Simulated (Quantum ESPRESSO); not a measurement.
System: CdO.

Input file:

```
&CONTROL
  calculation = 'scf'
  prefix = 'pwscf'
  outdir = './tmp'
  pseudo_dir = './pseudo'
  tprnfor = .true.
  tstress = .true.
  disk_io = 'low'
/
&SYSTEM
  ibrav = 0
  celldm(1) = 8
  nat = 4
  ntyp = 2
  ecutwfc = 60
  ecutrho = 480
  nbnd = 26
  occupations = 'smearing'
  smearing = 'fd'
  degauss = 0.00367493
/
&ELECTRONS
  conv_thr = 8d-10
  electron_maxstep = 120
  mixing_beta = 0.5
/
ATOMIC_SPECIES
Cd   112.4140 Cd.pbe-dn-rrkjus_psl.0.3.1.UPF
O     15.9990 O.pbe-n-kjpaw_psl.0.1.UPF
CELL_PARAMETERS alat
  0.8607453555308   0.0000000000000   0.0000000000000
 -0.4303726777772   0.7454273440874   0.0000000000000
  0.0000000000000   0.0000000000000   1.3531606218040
ATOMIC_POSITIONS crystal
Cd     0.3333333333    0.6666666667    0.9986615200
Cd     0.6666666667    0.3333333333    0.4986615200
O      0.3333333333    0.6666666667    0.3862384800
O      0.6666666667    0.3333333333    0.8862384800
K_POINTS automatic
8 8 5 0 0 0
```

Command:

```sh
OMP_NUM_THREADS=1 mpirun -n 2 pw.x -nk 2 -in pw.in > pw.out
OMP_NUM_THREADS=1 mpirun -n 1 pp.x -in pp_density.in > pp_density.out
OMP_NUM_THREADS=1 mpirun -n 1 pp.x -in pp_potential.in > pp_potential.out
```

Below, planes, directions and counts refer to the conventional cell (a = 3.64 Å, b = 3.64 Å, c = 5.73 Å, α = 90.00°, β = 90.00°, γ = 120.00°).

Space group P6₃mc; a structure from a database of computed crystals, not necessarily the ambient phase; computed pressure about 3 GPa in this cell.

These are results of Kohn-Sham DFT of a periodic cell, PBE, SSSP 1.3 efficiency PBE in Quantum ESPRESSO 7.5, not measurements.

Predict the valence pseudo-density between the atoms.

Cd–O (2.22 Å): the density is about 0.44 e/Å³ at the midpoint.

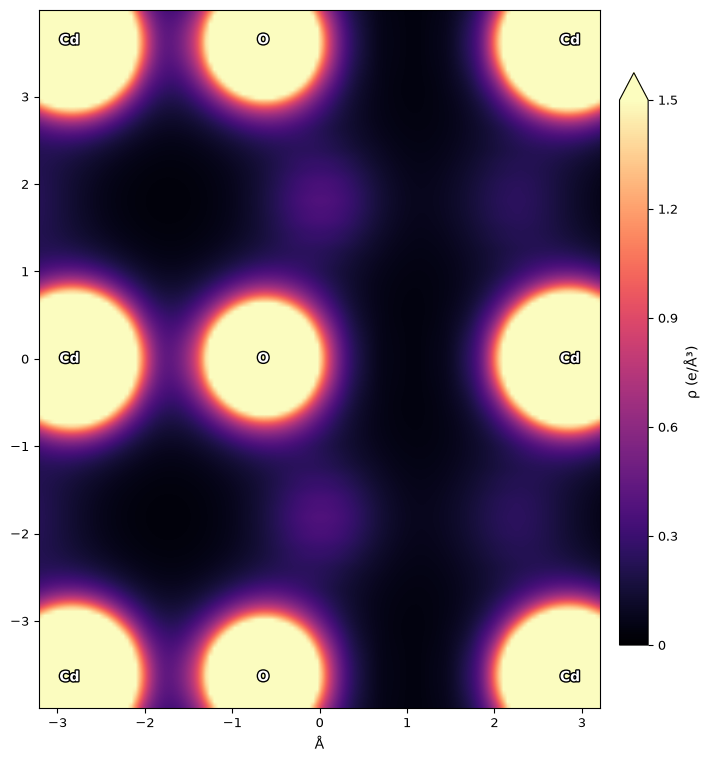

Computed valence pseudo-density on the (11̄0) plane of the conventional cell. 

The density is the valence pseudo-density of a pseudopotential calculation; it isn't the true density close to the nuclei.

The PBE single point behind this (4 atoms in its input) took 39 s (wall time) on 2 MPI ranks of Arm Neoverse V1. The host was shared with other jobs, which can slow a run.
